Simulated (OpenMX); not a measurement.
# A series of single points on ZrN

System: ZrN (Fm-3m, 2 atoms in the cell).
Method: Kohn-Sham DFT of a periodic cell, PBE, OpenMX 2013 PBE set, no spin polarisation (OpenMX 3.8.5).

The 7 runs differ only in the geometry, by an even scaling of the cell at fixed fractional positions. The structure derives from an entry of the Crystallography Open Database.

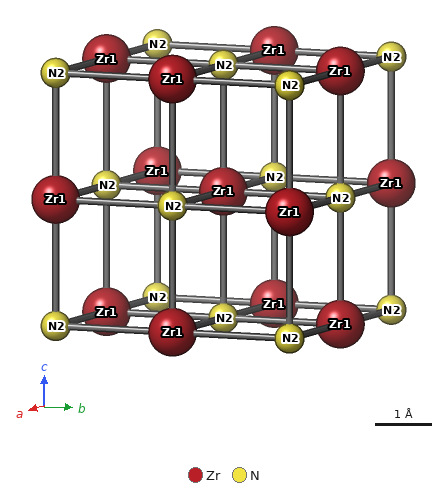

Figure 1. The structure of run 4 (ball-and-stick view of the cell 4 times as large as that of the calculation, set on its symmetry axes, seen slightly off an axis; atoms are numbered from 1 in the order of the input).

**Input of run 4**
```
System.CurrrentDirectory             ./
System.Name                          ZrN
DATA.PATH                            ./DFT_DATA13
level.of.stdout                      1
level.of.fileout                     0
Species.Number                       2
<Definition.of.Atomic.Species
  Zr  Zr7.0-s3p2d2           Zr_PBE13
  N   N6.0-s2p2d1            N_PBE13
Definition.of.Atomic.Species>

Atoms.Number                         2
Atoms.SpeciesAndCoordinates.Unit     FRAC
<Atoms.SpeciesAndCoordinates
    1  Zr    0.5000000000    0.5000000000    0.5000000000   6.000  6.000
    2  N     0.0000000000    0.0000000000    0.0000000000   2.500  2.500
Atoms.SpeciesAndCoordinates>

Atoms.UnitVectors.Unit               Ang
<Atoms.UnitVectors
     0.0000000000    2.3000000000    2.3000000000
     2.3000000000    0.0000000000    2.3000000000
     2.3000000000    2.3000000000    0.0000000000
Atoms.UnitVectors>

scf.XcType                           GGA-PBE
scf.SpinPolarization                 off
scf.ElectronicTemperature            580.226
scf.energycutoff                     400.0
scf.maxIter                          100
scf.EigenvalueSolver                 band
scf.Kgrid                            11 11 11
scf.Mixing.Type                      rmm-diisk
scf.Init.Mixing.Weight               0.05
scf.Min.Mixing.Weight                0.001
scf.Max.Mixing.Weight                0.3
scf.Mixing.History                   25
scf.Mixing.StartPulay                8
scf.criterion                        1.0e-8
scf.stress.tensor                    on
MD.Type                              nomd
```

Command:
```bash
openmx ZrN.dat -nt 1 > ZrN.std
```

Run 3 has the same physical settings and fractional positions; its lattice vectors (Å) are:
```
   0.000000    2.284563    2.284563
   2.284563    0.000000    2.284563
   2.284563    2.284563    0.000000
```

**Results, with one run withheld**

| run | volume per atom (Å³) | free energy per atom, from the lowest run given (meV) |
| --- | --- | --- |
| 1 | 11.437 | 53.19 |
| 2 | 11.680 | 26.52 |
| 3 | 11.924 | ? |
| 4 | 12.167 | 0.90 |
| 5 | 12.410 | 0.00 |
| 6 | 12.654 | 6.07 |
| 7 | 12.897 | 18.71 |

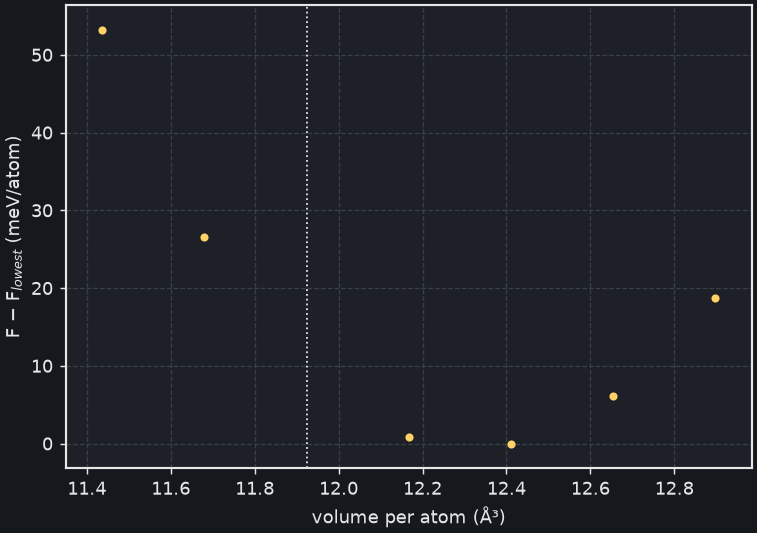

Figure 2. Free energy per atom of the runs given; the dotted line marks run 3.

Estimate the energy of run 3 from the others.

A cubic polynomial in V^(−2/3) (the Birch–Murnaghan form), fitted to the 6 runs given, misses them by at most 0.10 meV per atom. With x = V^(−2/3) − 0.18881 Å⁻², it reads F = 0.44694 + 1549.5 x + 5.9686e+05 x² + 52667 x³ (meV per atom). At run 3 it gives 9.40 meV per atom, and the run itself gives 9.28. The fit has its minimum at 12.316 Å³ per atom, where V d²F/dV² gives 243 GPa: the bulk modulus at this level, since symmetry fixes the shape and the positions.

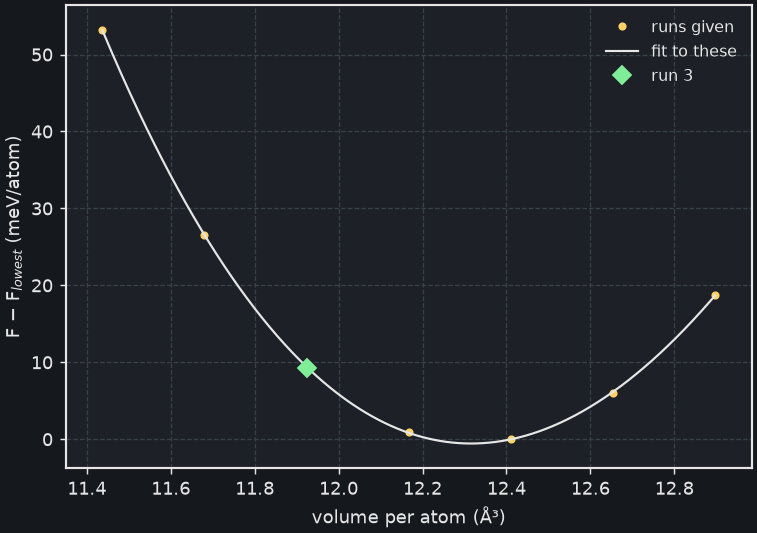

Figure 3. The fit and the withheld run.

**Some lines of the output (run 3)**
```
[...]
  Cell_Volume =    160.929657408245 (Bohr^3)
        Total energy (Hartree) at MD = 1
   kloop=0
   kloop=1
   kloop=665
```

Notes: The cell holds an odd number of electrons but the run has no spin polarisation. With a small basis of atomic orbitals these values can differ much from converged plane-wave results.

Cost: 7 timed runs behind this (PBE single point; inputs of 2 atoms) took 91 s to 2.1 min of wall time each (median 1.9 min), on one thread of AMD EPYC 7R43 (Zen 3). The hosts were shared with other jobs.
